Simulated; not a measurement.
**Run report: SnO, geometry relaxation (part 2 of 3)**

The same run, continued: SnO (4 atoms in the cell); DFT, PBE, plane waves, PAW, no spin polarisation; cutoff 420 eV, 12×12×10 k-mesh, Gaussian smearing of 0.1 eV. The structure derives from a Materials Project entry. Some settings of this run were made unusual or wrong on purpose.

Geometry of the input (Å; fractional positions):
```
3.7146  0.0000  0.0000
0.0000  3.7146  0.0000
0.0000  0.0000  4.5025
Sn 0.0000  0.5000  0.2502
Sn 0.5000  0.0000  0.7498
O  0.5000  0.5000  0.0000
O  0.0000  0.0000  0.0000
```

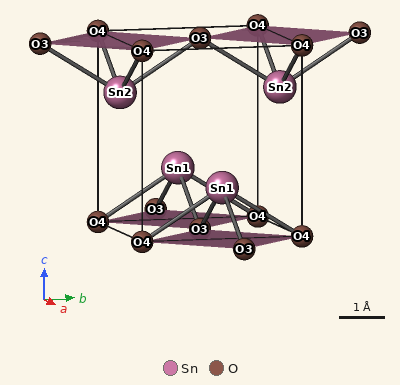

The geometry at step 7 of the log (polyhedral view of the cell of the calculation, seen slightly off an axis; polyhedra are completed across the faces of the cell; atoms are numbered from 1 in the order of the input).

The program's output, continued:
```
SCF iter   1: F=—  HF=-13182.985191 eV  |F-HF|=—  |Δ(HF+E_count)|=         —  Δρ=2.88e-4  dr2=3.34e-5  ethr=9.04e-8  ⟨swp⟩=3.0  Hψ=23498  notcnv=0
preconditioner: auto → Kerker (q_TF=auto, 2.550 Å⁻¹)  [metal: Δε(μ)=0.052 eV  Ē_g=18.543 eV  σ=0.100 eV  W_gap=0.27  n_scr=18 (ndim 8)  ℏωp=30.3 eV  f_vac=0.000  D(μ)=0.34/eV (n_scr^D=0)]
SCF iter   2: F=—  HF=-13182.985170 eV  |F-HF|=—  |Δ(HF+E_count)|=   2.05e-5  Δρ=1.34e-4  dr2=9.71e-6  ethr=8.35e-8  ⟨swp⟩=2.2  Hψ=5157  notcnv=0
SCF iter   3: F=—  HF=-13182.985171 eV  |F-HF|=—  |Δ(HF+E_count)|=   5.28e-7  Δρ=6.51e-5  dr2=2.98e-6  ethr=2.43e-8  ⟨swp⟩=1.0  Hψ=4032  notcnv=0
SCF iter   4: F=—  HF=-13182.985170 eV  |F-HF|=—  |Δ(HF+E_count)|=   3.29e-7  Δρ=1.56e-5  dr2=1.93e-7  ethr=7.46e-9  ⟨swp⟩=2.4  Hψ=6026  notcnv=0
SCF iter   5: F=—  HF=-13182.985170 eV  |F-HF|=—  |Δ(HF+E_count)|=   5.58e-8  Δρ=5.58e-6  dr2=2.39e-8  ethr=4.83e-10  ⟨swp⟩=2.7  Hψ=7353  notcnv=0
SCF iter   6: F=—  HF=-13182.985170 eV  |F-HF|=—  |Δ(HF+E_count)|=   1.24e-8  Δρ=1.92e-6  dr2=2.64e-9  ethr=5.97e-11  ⟨swp⟩=2.0  Hψ=7143  notcnv=0
SCF iter   7: F=—  HF=-13182.985170 eV  |F-HF|=—  |Δ(HF+E_count)|=   1.86e-9  Δρ=4.34e-7  dr2=1.59e-10  ethr=6.60e-12  ⟨swp⟩=2.0  Hψ=5535  notcnv=0
SCF iter   8: F=—  HF=-13182.985170 eV  |F-HF|=—  |Δ(HF+E_count)|=  6.55e-11  Δρ=1.04e-7  dr2=1.01e-11  ethr=3.99e-13 (applied; sched 1.00e-12)  ⟨swp⟩=2.1  Hψ=5685  notcnv=0
SCF iter   9: F=—  HF=-13182.985170 eV  |F-HF|=—  |Δ(HF+E_count)|=  1.82e-12  Δρ=4.02e-8  dr2=9.61e-13  ethr=2.52e-14 (applied; sched 1.00e-12)  ⟨swp⟩=2.0  Hψ=7327  notcnv=0
SCF iter  10: F=—  HF=-13182.985170 eV  |F-HF|=—  |Δ(HF+E_count)|=  3.64e-12  Δρ=1.30e-8  dr2=1.85e-13  ethr=2.40e-15 (applied; sched 1.00e-12)  ⟨swp⟩=2.0  Hψ=7369  notcnv=0
SCF iter  11: F=—  HF=-13182.985170 eV  |F-HF|=—  |Δ(HF+E_count)|=  3.64e-12  Δρ=4.61e-9  dr2=2.25e-14  ethr=4.63e-16 (applied; sched 1.00e-12)  ⟨swp⟩=2.0  Hψ=7324  notcnv=0
SCF iter  12: F=-13182.985170 eV  HF=-13182.985170 eV  |F-HF|=7.28e-12  |Δ(HF+E_count)|=  3.64e-12  Δρ=3.28e-9  dr2=4.34e-15  ethr=1.00e-12  ⟨swp⟩=4.6  Hψ=12761  notcnv=0
SCF 4 converged in 12 iterations: F = -13182.985170 eV  dr2 = 4.34e-15
relax step   4: F+E_penalty+E_count = -13182.98517032 eV  Δ(F+E_penalty+E_count) = +4.542e-4 eV  max|allowed force component| = 3.085e-2 eV/Å  Δτ_max = 0.0023 Å  P = +12.333 GPa  Ω = 59.955 Å³  energy of the carried Pulay correction = +7.637e-3 eV  (12 SCF iters, accepted)
Crystal: 4 atoms, lattice volume = 60.023 Å³
Basis set: ecut = 420 eV, 1191 PW (Γ), exchange–correlation on 50×50×64 points (8 copies of the dense FFT grid, shifted against one another)
iter 1 solved again at ethr=2.00e-7 eV; its pass at ethr=3.10e-3 eV (dr2=8.01e-5 eV) is discarded
SCF iter   1: F=—  HF=-13182.990545 eV  |F-HF|=—  |Δ(HF+E_count)|=         —  Δρ=4.36e-4  dr2=7.77e-5  ethr=2.00e-7  ⟨swp⟩=3.0  Hψ=23697  notcnv=0
preconditioner: auto → Kerker (q_TF=auto, 2.550 Å⁻¹)  [metal: Δε(μ)=0.007 eV  Ē_g=18.526 eV  σ=0.100 eV  W_gap=0.04  n_scr=18 (ndim 8)  ℏωp=30.3 eV  f_vac=0.000  D(μ)=0.35/eV (n_scr^D=0)]
SCF iter   2: F=—  HF=-13182.990522 eV  |F-HF|=—  |Δ(HF+E_count)|=   2.37e-5  Δρ=2.02e-4  dr2=2.61e-5  ethr=1.94e-7  ⟨swp⟩=2.0  Hψ=5031  notcnv=0
SCF iter   3: F=—  HF=-13182.990521 eV  |F-HF|=—  |Δ(HF+E_count)|=   1.09e-6  Δρ=1.02e-4  dr2=8.82e-6  ethr=6.53e-8  ⟨swp⟩=1.0  Hψ=4034  notcnv=0
SCF iter   4: F=—  HF=-13182.990517 eV  |F-HF|=—  |Δ(HF+E_count)|=   3.35e-6  Δρ=2.69e-5  dr2=5.36e-7  ethr=2.20e-8  ⟨swp⟩=2.7  Hψ=7033  notcnv=0
SCF iter   5: F=—  HF=-13182.990516 eV  |F-HF|=—  |Δ(HF+E_count)|=   9.38e-7  Δρ=6.82e-6  dr2=3.99e-8  ethr=1.34e-9  ⟨swp⟩=2.3  Hψ=5753  notcnv=0
SCF iter   6: F=—  HF=-13182.990516 eV  |F-HF|=—  |Δ(HF+E_count)|=   1.53e-8  Δρ=2.68e-6  dr2=5.00e-9  ethr=9.98e-11  ⟨swp⟩=2.1  Hψ=7144  notcnv=0
SCF iter   7: F=—  HF=-13182.990516 eV  |F-HF|=—  |Δ(HF+E_count)|=   2.03e-9  Δρ=6.68e-7  dr2=3.30e-10  ethr=1.25e-11  ⟨swp⟩=2.0  Hψ=7235  notcnv=0
SCF iter   8: F=—  HF=-13182.990516 eV  |F-HF|=—  |Δ(HF+E_count)|=  1.42e-10  Δρ=1.47e-7  dr2=8.95e-12  ethr=8.25e-13 (applied; sched 1.00e-12)  ⟨swp⟩=2.2  Hψ=7241  notcnv=0
SCF iter   9: F=—  HF=-13182.990516 eV  |F-HF|=—  |Δ(HF+E_count)|=  1.09e-11  Δρ=2.86e-8  dr2=5.46e-13  ethr=2.24e-14 (applied; sched 1.00e-12)  ⟨swp⟩=2.1  Hψ=5529  notcnv=0
SCF iter  10: F=—  HF=-13182.990516 eV  |F-HF|=—  |Δ(HF+E_count)|=  1.27e-11  Δρ=9.03e-9  dr2=8.72e-14  ethr=1.36e-15 (applied; sched 1.00e-12)  ⟨swp⟩=2.1  Hψ=6736  notcnv=0
SCF iter  11: F=—  HF=-13182.990516 eV  |F-HF|=—  |Δ(HF+E_count)|=  1.27e-11  Δρ=4.98e-9  dr2=1.32e-14  ethr=2.18e-16 (applied; sched 1.00e-12)  ⟨swp⟩=2.0  Hψ=7204  notcnv=0
SCF iter  12: F=-13182.990516 eV  HF=-13182.990516 eV  |F-HF|=1.82e-12  |Δ(HF+E_count)|=  3.64e-12  Δρ=1.46e-9  dr2=1.32e-15  ethr=1.00e-12  ⟨swp⟩=4.2  Hψ=12721  notcnv=0
SCF 5 converged in 12 iterations: F = -13182.990516 eV  dr2 = 1.32e-15
relax step   5: F+E_penalty+E_count = -13182.99051630 eV  Δ(F+E_penalty+E_count) = -5.346e-3 eV  max|allowed force component| = 7.028e-4 eV/Å  Δτ_max = 0.0018 Å  P = +11.998 GPa  Ω = 60.023 Å³  energy of the carried Pulay correction = +7.394e-3 eV  (12 SCF iters, accepted)
Basis set: ecut = 420 eV, 1191 PW (Γ), exchange–correlation on 50×50×60 points (8 copies of the dense FFT grid, shifted against one another)
Initial wavefunctions: pseudopotential atomic-orbital guess (no wavefunctions were taken with the density)
iter 1 solved again at ethr=1.24e-7 eV; its pass at ethr=3.10e-3 eV (dr2=4.96e-5 eV) is discarded
SCF iter   1: F=—  HF=-13182.985457 eV  |F-HF|=—  |Δ(HF+E_count)|=         —  Δρ=2.39e-4  dr2=4.73e-6  ethr=1.24e-7  ⟨swp⟩=3.0  Hψ=28210  notcnv=0
preconditioner: auto → Kerker (q_TF=auto, 2.550 Å⁻¹)  [metal: Δε(μ)=0.007 eV  Ē_g=18.527 eV  σ=0.100 eV  W_gap=0.04  n_scr=18 (ndim 8)  ℏωp=30.3 eV  f_vac=0.000  D(μ)=0.35/eV (n_scr^D=0)]
SCF iter   2: F=—  HF=-13182.985420 eV  |F-HF|=—  |Δ(HF+E_count)|=   3.65e-5  Δρ=1.20e-4  dr2=1.38e-6  ethr=1.18e-8  ⟨swp⟩=2.0  Hψ=5710  notcnv=0
SCF iter   3: F=—  HF=-13182.985423 eV  |F-HF|=—  |Δ(HF+E_count)|=   2.37e-6  Δρ=4.17e-5  dr2=1.31e-7  ethr=3.44e-9  ⟨swp⟩=2.3  Hψ=5272  notcnv=0
SCF iter   4: F=—  HF=-13182.985423 eV  |F-HF|=—  |Δ(HF+E_count)|=   3.98e-7  Δρ=2.04e-6  dr2=1.26e-9  ethr=3.27e-10  ⟨swp⟩=2.0  Hψ=5717  notcnv=0
SCF iter   5: F=—  HF=-13182.985423 eV  |F-HF|=—  |Δ(HF+E_count)|=  4.27e-10  Δρ=4.88e-7  dr2=1.45e-10  ethr=3.15e-12  ⟨swp⟩=2.4  Hψ=6295  notcnv=0
SCF iter   6: F=—  HF=-13182.985423 eV  |F-HF|=—  |Δ(HF+E_count)|=  1.09e-11  Δρ=1.39e-7  dr2=1.53e-11  ethr=3.64e-13 (applied; sched 1.00e-12)  ⟨swp⟩=2.0  Hψ=7352  notcnv=0
SCF iter   7: F=—  HF=-13182.985423 eV  |F-HF|=—  |Δ(HF+E_count)|=  1.82e-12  Δρ=5.35e-8  dr2=2.65e-12  ethr=3.81e-14 (applied; sched 1.00e-12)  ⟨swp⟩=2.2  Hψ=6034  notcnv=0
SCF iter   8: F=—  HF=-13182.985423 eV  |F-HF|=—  |Δ(HF+E_count)|=  5.46e-12  Δρ=1.06e-8  dr2=1.21e-13  ethr=6.62e-15 (applied; sched 1.00e-12)  ⟨swp⟩=2.0  Hψ=5153  notcnv=0
SCF iter   9: F=-13182.985423 eV  HF=-13182.985423 eV  |F-HF|=1.82e-12  |Δ(HF+E_count)|=  3.64e-12  Δρ=3.03e-9  dr2=5.65e-15  ethr=1.00e-12  ⟨swp⟩=4.9  Hψ=13319  notcnv=0
SCF 6 converged in 9 iterations: F = -13182.985423 eV  dr2 = 5.65e-15
relax step   6: F+E_penalty+E_count = -13182.98542303 eV  Δ(F+E_penalty+E_count) = +5.093e-3 eV  max|allowed force component| = 1.890e-3 eV/Å  Δτ_max = 0.0000 Å  P = +11.860 GPa  Ω = 60.023 Å³  stress off target by 3.04e-1 GPa  SCF on the basis re-selected at this cell (its energy is not comparable with the rows above)  (9 SCF iters)
basis re-selected at this cell: Δ(F+E_penalty+E_count) = +5.093e-3 eV, ΔP = -0.139 GPa vs the last step (what re-selecting the basis moved, of the pressure what is left beyond the Pulay correction that the steps carried, after the strain that the cell walked since its last selection, with what the two solves' SCF thresholds leave and, on support functions, any second-order correction that the steps lacked; it is no measure of the basis error at this ecutwfc). The dense FFT grid was sized anew with the basis: this SCF ran on 25×25×30 points, the steps before it on 25×25×32, so part of this shift can come from that change (see relax.cell in the input reference). This SCF's stress stands 3.04e-1 GPa from its target on what of the cell is left free (relax.cell.stress_tol is 8.00e-2 GPa) and its largest allowed force component is 1.89e-3 eV/Å (relax.f_tol is 8.00e-3 eV/Å): not within both, so this SCF does not close the relaxation
Crystal: 4 atoms, lattice volume = 59.857 Å³
iter 1 solved again at ethr=8.57e-8 eV; its pass at ethr=3.10e-3 eV (dr2=3.43e-5 eV) is discarded
SCF iter   1: F=—  HF=-13182.973707 eV  |F-HF|=—  |Δ(HF+E_count)|=         —  Δρ=2.47e-4  dr2=3.37e-5  ethr=8.57e-8  ⟨swp⟩=3.0  Hψ=23670  notcnv=0
preconditioner: auto → Kerker (q_TF=auto, 2.551 Å⁻¹)  [metal: Δε(μ)=0.016 eV  Ē_g=18.535 eV  σ=0.100 eV  W_gap=0.09  n_scr=18 (ndim 8)  ℏωp=30.4 eV  f_vac=0.000  D(μ)=0.36/eV (n_scr^D=0)]
SCF iter   2: F=—  HF=-13182.973661 eV  |F-HF|=—  |Δ(HF+E_count)|=   4.65e-5  Δρ=1.52e-4  dr2=1.66e-5  ethr=8.42e-8  ⟨swp⟩=1.0  Hψ=4032  notcnv=0
SCF iter   3: F=—  HF=-13182.973661 eV  |F-HF|=—  |Δ(HF+E_count)|=   4.61e-7  Δρ=3.54e-5  dr2=8.58e-7  ethr=4.16e-8  ⟨swp⟩=2.9  Hψ=7303  notcnv=0
SCF iter   4: F=—  HF=-13182.973661 eV  |F-HF|=—  |Δ(HF+E_count)|=   8.31e-8  Δρ=1.67e-5  dr2=1.90e-7  ethr=2.15e-9  ⟨swp⟩=2.4  Hψ=6212  notcnv=0
SCF iter   5: F=—  HF=-13182.973661 eV  |F-HF|=—  |Δ(HF+E_count)|=   2.48e-9  Δρ=7.12e-6  dr2=2.03e-8  ethr=4.76e-10  ⟨swp⟩=2.0  Hψ=5262  notcnv=0
SCF iter   6: F=—  HF=-13182.973661 eV  |F-HF|=—  |Δ(HF+E_count)|=   2.22e-9  Δρ=2.07e-6  dr2=3.38e-9  ethr=5.06e-11  ⟨swp⟩=2.0  Hψ=5662  notcnv=0
SCF iter   7: F=—  HF=-13182.973661 eV  |F-HF|=—  |Δ(HF+E_count)|=  5.04e-10  Δρ=4.33e-7  dr2=1.62e-10  ethr=8.45e-12  ⟨swp⟩=2.0  Hψ=5252  notcnv=0
SCF iter   8: F=—  HF=-13182.973661 eV  |F-HF|=—  |Δ(HF+E_count)|=  3.82e-11  Δρ=1.09e-7  dr2=9.15e-12  ethr=4.06e-13 (applied; sched 1.00e-12)  ⟨swp⟩=2.1  Hψ=5282  notcnv=0
SCF iter   9: F=—  HF=-13182.973661 eV  |F-HF|=—  |Δ(HF+E_count)|=  1.82e-12  Δρ=2.68e-8  dr2=5.75e-13  ethr=2.29e-14 (applied; sched 1.00e-12)  ⟨swp⟩=2.0  Hψ=5583  notcnv=0
SCF iter  10: F=—  HF=-13182.973661 eV  |F-HF|=—  |Δ(HF+E_count)|=  3.64e-12  Δρ=8.45e-9  dr2=4.91e-14  ethr=1.44e-15 (applied; sched 1.00e-12)  ⟨swp⟩=2.3  Hψ=6765  notcnv=0
SCF iter  11: F=—  HF=-13182.973661 eV  |F-HF|=—  |Δ(HF+E_count)|=  5.46e-12  Δρ=3.60e-9  dr2=1.11e-14  ethr=1.00e-12  ⟨swp⟩=4.2  Hψ=12750  notcnv=0
SCF iter  12: F=-13182.973661 eV  HF=-13182.973661 eV  |F-HF|=1.82e-12  |Δ(HF+E_count)|=  1.82e-12  Δρ=1.07e-9  dr2=5.44e-16  ethr=1.00e-12  ⟨swp⟩=3.9  Hψ=12098  notcnv=0
SCF 7 converged in 12 iterations: F = -13182.973661 eV  dr2 = 5.44e-16
relax step   7: F+E_penalty+E_count = -13182.97366106 eV  Δ(F+E_penalty+E_count) = +1.176e-2 eV  max|allowed force component| = 2.009e-2 eV/Å  Δτ_max = 0.0017 Å  P = +12.126 GPa  Ω = 59.857 Å³  energy of the carried Pulay correction = +5.349e-4 eV  (12 SCF iters, accepted)
Crystal: 4 atoms, lattice volume = 59.904 Å³
iter 1 solved again at ethr=1.10e-8 eV; its pass at ethr=3.10e-3 eV (dr2=4.41e-6 eV) is discarded
SCF iter   1: F=—  HF=-13182.977134 eV  |F-HF|=—  |Δ(HF+E_count)|=         —  Δρ=1.08e-4  dr2=4.66e-6  ethr=1.10e-8  ⟨swp⟩=3.0  Hψ=23532  notcnv=0
preconditioner: auto → Kerker (q_TF=auto, 2.551 Å⁻¹)  [metal: Δε(μ)=0.012 eV  Ē_g=18.531 eV  σ=0.100 eV  W_gap=0.07  n_scr=18 (ndim 8)  ℏωp=30.3 eV  f_vac=0.000  D(μ)=0.35/eV (n_scr^D=0)]
SCF iter   2: F=—  HF=-13182.977088 eV  |F-HF|=—  |Δ(HF+E_count)|=   4.63e-5  Δρ=5.89e-5  dr2=2.29e-6  ethr=1.10e-8  ⟨swp⟩=1.3  Hψ=4449  notcnv=0
SCF iter   3: F=—  HF=-13182.977088 eV  |F-HF|=—  |Δ(HF+E_count)|=   1.91e-7  Δρ=2.53e-5  dr2=5.17e-7  ethr=5.73e-9  ⟨swp⟩=1.3  Hψ=4208  notcnv=0
SCF iter   4: F=—  HF=-13182.977088 eV  |F-HF|=—  |Δ(HF+E_count)|=   7.10e-8  Δρ=7.56e-6  dr2=4.93e-8  ethr=1.29e-9  ⟨swp⟩=2.0  Hψ=5693  notcnv=0
SCF iter   5: F=—  HF=-13182.977088 eV  |F-HF|=—  |Δ(HF+E_count)|=   2.34e-9  Δρ=2.23e-6  dr2=3.42e-9  ethr=1.23e-10  ⟨swp⟩=2.4  Hψ=6841  notcnv=0
SCF iter   6: F=—  HF=-13182.977088 eV  |F-HF|=—  |Δ(HF+E_count)|=  9.64e-11  Δρ=8.72e-7  dr2=5.46e-10  ethr=8.56e-12  ⟨swp⟩=2.0  Hψ=7292  notcnv=0
SCF iter   7: F=—  HF=-13182.977088 eV  |F-HF|=—  |Δ(HF+E_count)|=  8.00e-11  Δρ=2.01e-7  dr2=2.88e-11  ethr=1.37e-12  ⟨swp⟩=2.4  Hψ=6213  notcnv=0
SCF iter   8: F=—  HF=-13182.977088 eV  |F-HF|=—  |Δ(HF+E_count)|=  1.09e-11  Δρ=5.27e-8  dr2=1.44e-12  ethr=7.21e-14 (applied; sched 1.00e-12)  ⟨swp⟩=2.0  Hψ=5323  notcnv=0
SCF iter   9: F=—  HF=-13182.977088 eV  |F-HF|=—  |Δ(HF+E_count)|=  5.46e-12  Δρ=1.32e-8  dr2=1.15e-13  ethr=3.59e-15 (applied; sched 1.00e-12)  ⟨swp⟩=3.0  Hψ=7446  notcnv=0
SCF iter  10: F=-13182.977088 eV  HF=-13182.977088 eV  |F-HF|=7.28e-12  |Δ(HF+E_count)|=  1.82e-12  Δρ=3.33e-9  dr2=9.66e-15  ethr=1.00e-12  ⟨swp⟩=2.9  Hψ=14179  notcnv=0
SCF 8 converged in 10 iterations: F = -13182.977088 eV  dr2 = 9.66e-15
relax step   8: F+E_penalty+E_count = -13182.97708792 eV  Δ(F+E_penalty+E_count) = -3.427e-3 eV  max|allowed force component| = 8.481e-5 eV/Å  Δτ_max = 0.0002 Å  P = +12.001 GPa  Ω = 59.904 Å³  energy of the carried Pulay correction = +3.816e-4 eV  (10 SCF iters, accepted)
iter 1 solved again at ethr=9.99e-8 eV; its pass at ethr=3.10e-3 eV (dr2=4.00e-5 eV) is discarded
SCF iter   1: F=—  HF=-13182.976744 eV  |F-HF|=—  |Δ(HF+E_count)|=         —  Δρ=4.83e-5  dr2=6.10e-8  ethr=9.99e-8  ⟨swp⟩=3.0  Hψ=28397  notcnv=0
preconditioner: auto → Kerker (q_TF=auto, 2.551 Å⁻¹)  [metal: Δε(μ)=0.011 eV  Ē_g=18.531 eV  σ=0.100 eV  W_gap=0.06  n_scr=18 (ndim 8)  ℏωp=30.3 eV  f_vac=0.000  D(μ)=0.35/eV (n_scr^D=0)]
SCF iter   2: F=—  HF=-13182.976707 eV  |F-HF|=—  |Δ(HF+E_count)|=   3.74e-5  Δρ=2.43e-5  dr2=1.86e-8  ethr=1.53e-10  ⟨swp⟩=2.8  Hψ=7874  notcnv=0
SCF iter   3: F=—  HF=-13182.976709 eV  |F-HF|=—  |Δ(HF+E_count)|=   2.24e-6  Δρ=9.91e-6  dr2=2.25e-9  ethr=4.64e-11  ⟨swp⟩=2.1  Hψ=4651  notcnv=0
SCF iter   4: F=—  HF=-13182.976709 eV  |F-HF|=—  |Δ(HF+E_count)|=   4.37e-7  Δρ=4.18e-7  dr2=5.86e-11  ethr=5.61e-12  ⟨swp⟩=2.0  Hψ=5694  notcnv=0
SCF iter   5: F=—  HF=-13182.976709 eV  |F-HF|=—  |Δ(HF+E_count)|=  1.35e-10  Δρ=5.23e-8  dr2=1.72e-12  ethr=1.46e-13 (applied; sched 1.00e-12)  ⟨swp⟩=2.0  Hψ=5540  notcnv=0
SCF iter   6: F=—  HF=-13182.976709 eV  |F-HF|=—  |Δ(HF+E_count)|=  1.09e-11  Δρ=1.79e-8  dr2=2.02e-13  ethr=4.31e-15 (applied; sched 1.00e-12)  ⟨swp⟩=2.1  Hψ=7343  notcnv=0
SCF iter   7: F=—  HF=-13182.976709 eV  |F-HF|=—  |Δ(HF+E_count)|=  1.09e-11  Δρ=5.14e-9  dr2=3.20e-14  ethr=5.05e-16 (applied; sched 1.00e-12)  ⟨swp⟩=2.0  Hψ=7281  notcnv=0
SCF iter   8: F=-13182.976709 eV  HF=-13182.976709 eV  |F-HF|=3.64e-12  |Δ(HF+E_count)|=  5.46e-12  Δρ=2.11e-9  dr2=3.23e-15  ethr=1.00e-12  ⟨swp⟩=4.1  Hψ=12770  notcnv=0
SCF 9 converged in 8 iterations: F = -13182.976709 eV  dr2 = 3.23e-15
relax step   9: F+E_penalty+E_count = -13182.97670944 eV  Δ(F+E_penalty+E_count) = +3.785e-4 eV  max|allowed force component| = 6.311e-5 eV/Å  Δτ_max = 0.0000 Å  P = +11.995 GPa  Ω = 59.904 Å³  stress off target by 1.42e-2 GPa  SCF on the basis re-selected at this cell (its energy is not comparable with the rows above)  (8 SCF iters)
```

Timing: the run behind this (4 atoms in its input) took 2.2 min of wall time on one thread of Intel Xeon Platinum 8488C (Sapphire Rapids), with a peak memory of 0.53 GiB. Command: `dft run input.yaml --threads 1 --pin off --max-ram 2560MiB --backend cpu --events-out ev --progress --plain --runs-dir out`. The host was shared, so the time is rough. The program was a development build.
